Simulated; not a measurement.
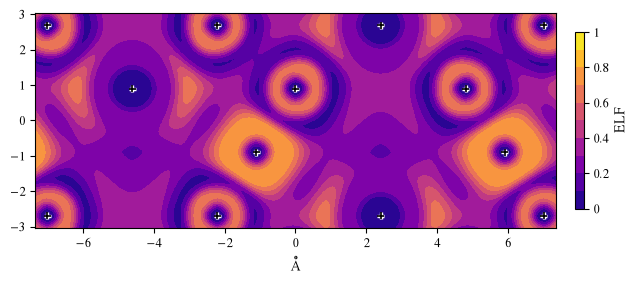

The ELF on a plane through atoms (crosses mark nuclei in the plane).

Level of theory: DFT PBEsol, scalar-relativistic, plane waves, PAW.

Candidates:
A. NaCl, a = 5.22 Å, b = 5.22 Å, c = 5.22 Å, α = 90.00°, β = 90.00°, γ = 90.00°. Space group Fm-3m; computed pressure about 9 GPa in this cell.
B. Ti2InC, a = 3.11 Å, b = 3.11 Å, c = 14.03 Å, α = 90.00°, β = 90.00°, γ = 120.00°. Space group P6₃/mmc; a structure from a database of computed crystals, not necessarily the ambient phase; computed without spin polarisation.
C. BaF2, a = 6.18 Å, b = 6.18 Å, c = 6.18 Å, α = 90.00°, β = 90.00°, γ = 90.00°. Space group Fm-3m; changed on purpose from its base cell (volume × 1.02, shape and atoms relaxed).

**Which candidate gave the map?**

Candidate B: Ti2InC on the (110) plane of the conventional cell, which holds Ti, In and C. Ti–C (2.11 Å): the ELF peaks at about 0.75 in the valence shell of C, 0.7 Å from its nucleus, and is about 0.25 at the midpoint. Ti–Ti (2.84 Å): the ELF is about 0.20 at the midpoint (no localised pair shows between them).

Time and hardware: 3 timed runs behind this (inputs of 2 to 8 atoms) took 0.38 to 5.9 s of wall time each, on 1 to 2 threads of AMD EPYC 9R45 (Zen 5). The hosts were shared with other jobs. The program was a development build.
